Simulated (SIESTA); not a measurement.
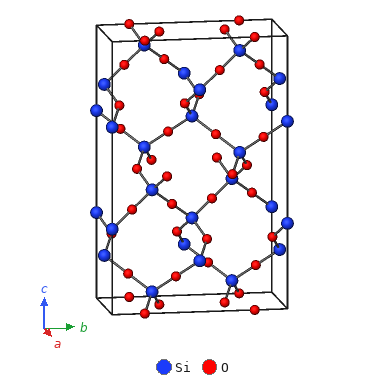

System: SiO₂, space group Fddd (No. 70). The picture shows the conventional cell.

Structure:
```yaml
crystal:
  lattice:
    - [0.00000, 4.71626, 7.36278]
    - [2.35958, 0.00000, 7.36278]
    - [2.35958, 4.71626, 0.00000]
  atoms:
    - { symbol: Si, position: [0.93677, 0.93677, 0.56323] }
    - { symbol: Si, position: [0.68677, 0.68677, 0.31323] }
    - { symbol: Si, position: [0.31323, 0.31323, 0.68677] }
    - { symbol: Si, position: [0.56323, 0.56323, 0.93677] }
    - { symbol: O, position: [0.06344, 0.43656, 0.06344] }
    - { symbol: O, position: [0.43656, 0.06344, 0.43656] }
    - { symbol: O, position: [0.81344, 0.18656, 0.81344] }
    - { symbol: O, position: [0.18656, 0.81344, 0.18656] }
    - { symbol: O, position: [0.12500, 0.62500, 0.62500] }
    - { symbol: O, position: [0.62500, 0.62500, 0.62500] }
    - { symbol: O, position: [0.62500, 0.62500, 0.12500] }
    - { symbol: O, position: [0.62500, 0.12500, 0.62500] }
```

Computed with SIESTA 5.4.2: DFT in numerical atomic orbitals with pseudopotentials, no spin polarisation; energies at scaled volumes of the given cell, shape and fractions fixed, counted from the fit's minimum, third-order Birch-Murnaghan fit. Level: PBEsol.

k mesh 5×5×5; occupations Fermi–Dirac; smearing width 0.05 eV; potentials PseudoDojo 0.4 standard, converted to PSML, two zetas on semicore shells; program settings basis DZP, mesh cutoff 800 Ry.

What does the calculation give for the energy and pressure against volume? The volume takes the values 12.84, 13.11, 13.38, 13.66, 13.93, 14.20, 14.48 Å³/atom.

A third-order Birch–Murnaghan fit gives V0 = 14.02 Å³/atom, B0 = 165 GPa and B′ = 4.1. The energy is 59.28 meV/atom at volume 12.84 Å³/atom and 7.38 meV/atom at 14.48 Å³/atom; the lowest computed point is at volume 13.93 Å³/atom (0.28 meV/atom), in a single well. The pressure falls from 17.39 GPa at volume 12.84 Å³/atom to −5.00 GPa at 14.48 Å³/atom, and changes sign near 14.02 Å³/atom.

```tsv
volume (Å³/atom)	energy (meV/atom)	pressure (GPa)
12.84	59.28	17.39
13.11	33.75	12.65
13.38	15.91	8.38
13.66	4.97	4.53
13.93	0.28	1.04
14.20	1.25	-2.13
14.48	7.38	-5.00
```

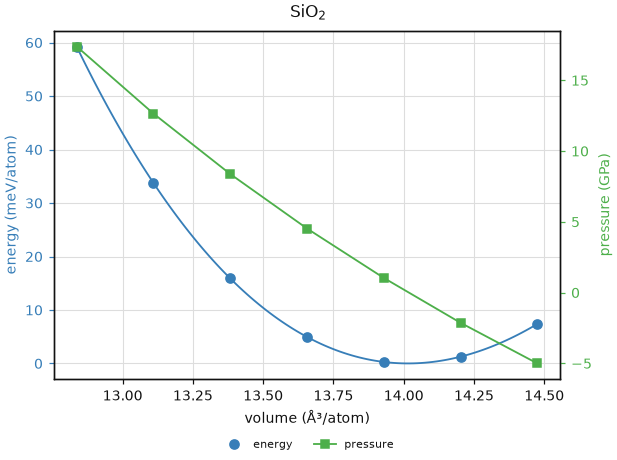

Caveats: mulliken charges mean little with such far-reaching orbitals; the atomic fractions, and in a volume scan the shape, are frozen while scaling, which makes layered, chain and framework solids too stiff.

Wall times with 12 atoms in the input, where recorded: PBEsol single point (6 runs), 4.1 to 4.6 min each; PBEsol equation of state, 31 min. They ran on one thread of Intel Xeon 6975P-C (Granite Rapids). The times give a sense of scale, and aren't a controlled comparison. The hosts were shared, so the times are rough.
